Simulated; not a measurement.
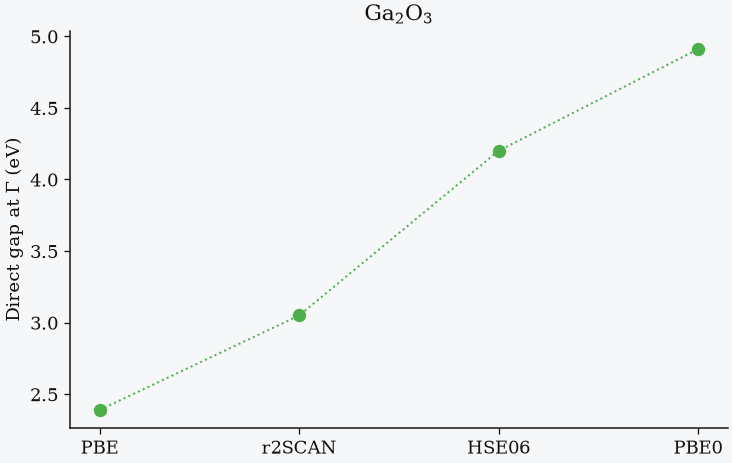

Direct gap at Γ, by several methods on one cell of Ga₂O₃, space group C2/m, 10 atoms in the primitive cell, relaxed with r2SCAN; a = 6.31 Å, b = 6.31 Å, c = 5.81 Å, α = 103.39°, β = 103.39°, γ = 27.86°. All runs are without spin-orbit coupling and carry no moments. The cell is at 8 GPa in PBE.

How do the methods rank at Γ?

Answer. From low to high: PBE 2.39, r2SCAN 3.05, HSE06 4.20, PBE0 4.91 eV.

| method | program | Γ (eV) |
| --- | --- | --- |
| PBE | unnamed code | 2.39 |
| r2SCAN | unnamed code | 3.05 |
| HSE06 | unnamed code | 4.20 |
| PBE0 | unnamed code | 4.91 |

Settings. PBE: built-in PAW set, 8×8×4 k mesh, 420 eV cutoff, Fermi-Dirac smearing of 0.02 eV. r2SCAN: built-in PAW set, 8×8×4 k mesh, 500 eV cutoff, fixed occupations. HSE06: built-in PAW set, 6×6×4 k mesh, 420 eV cutoff, fixed occupations. PBE0: built-in PAW set, 6×6×4 k mesh, 420 eV cutoff, fixed occupations.

r2SCAN, HSE06 and PBE0: the PAW data sets were made with another functional. LDA, GGA and most meta-GGA functionals understate gaps. HSE06 and PBE0: the k mesh is thin for exact exchange.

Run times: 4 timed runs behind this (inputs of 10 atoms) took 11 s to 5.9 min of wall time each, on 2 to 4 threads of AMD EPYC 7R13 (Zen 3) or AMD EPYC 7R43 (Zen 3), plus one NVIDIA H100 GPU for one of the runs. The hosts were shared, so the times are rough. The program was a development build.
